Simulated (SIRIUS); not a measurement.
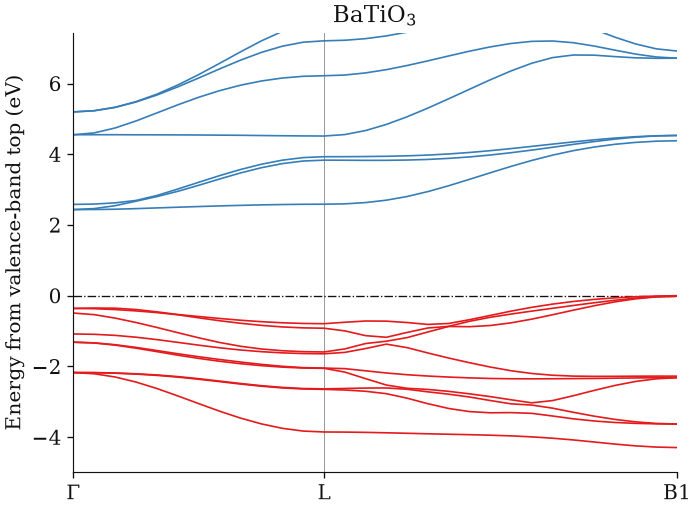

Band structure. Energies are counted from the top of the valence band.

System: BaTiO3, space group R3m (No. 160), 5 atoms in the primitive cell; a = 5.655 Å, c = 6.955 Å (hexagonal axes).

Computed with SIRIUS: PBE, all-electron FP-LAPW, no spin polarisation, no spin-orbit coupling, 4×4×4 k mesh.

> Is there a gap? Give its size, its kind and where the band edges lie.

A semiconductor. The gap along this path is 2.44 eV and indirect, from the valence-band top at B1 to the conduction-band bottom at Γ; the smallest direct gap is 2.79 eV, between Γ and L.

> What are the direct gaps at Γ, B1 and L?

The direct gaps are 2.79 eV at Γ, 4.38 eV at B1 and 3.38 eV at L.

> How much do the top valence band and the lowest conduction band disperse along the path?

The top valence band spans 0.8 eV and the lowest conduction band 1.9 eV.

> How many bands meet at the valence-band top?

The top valence level at B1 is a single band, not degenerate (spin aside). The next level lies only 0.01 eV lower.

LDA, GGA and most meta-GGA functionals understate gaps. In reduced coordinates of the cell that was run, L is (0.5, 0, 0) and B1 is (0.5, 0.497, −0.497).

The PBE band structure behind this (5 atoms in its input) took 8 min on 2 threads of Arm Neoverse V2. The host was shared with other jobs.
